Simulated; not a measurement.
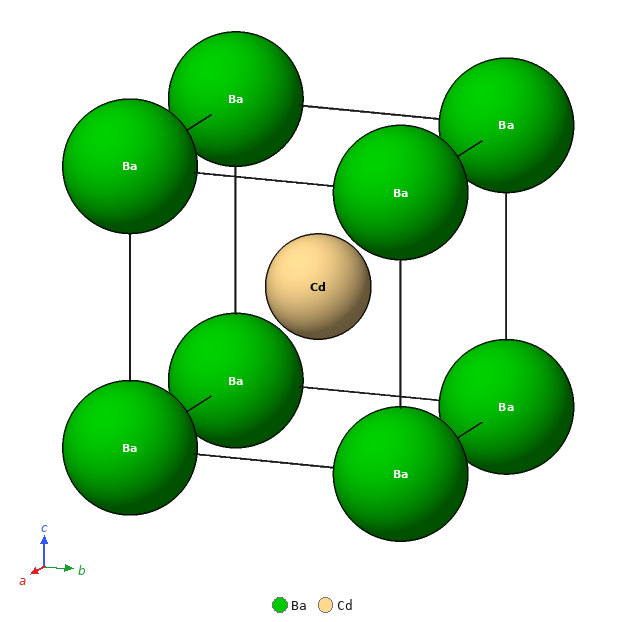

Spheres-only representation of a periodic structure, projected slightly off an axis. One conventional unit cell is framed, with atoms on its boundary repeated.

### Work out the formula from the picture.

BaCd. The cell holds 1 Ba, 1 Cd, counting shared atoms by their share.

### What are the crystal system and the lattice centring?

Primitive cubic.

### What space-group symmetry does the structure have?

Pm-3m (No. 221), with Ba on 1a and Cd on 1b.

### What is the name of this structure type?

Caesium chloride (CsCl, B2) type.

It goes back to a structure listed in the Materials Project. The atoms were relaxed in a fixed cell with DFT PBE, scalar-relativistic, plane waves, PAW.

The PBE relaxation behind this (2 atoms in its input) took 3 s of wall time on one thread (processor not recorded). The program was a development build.
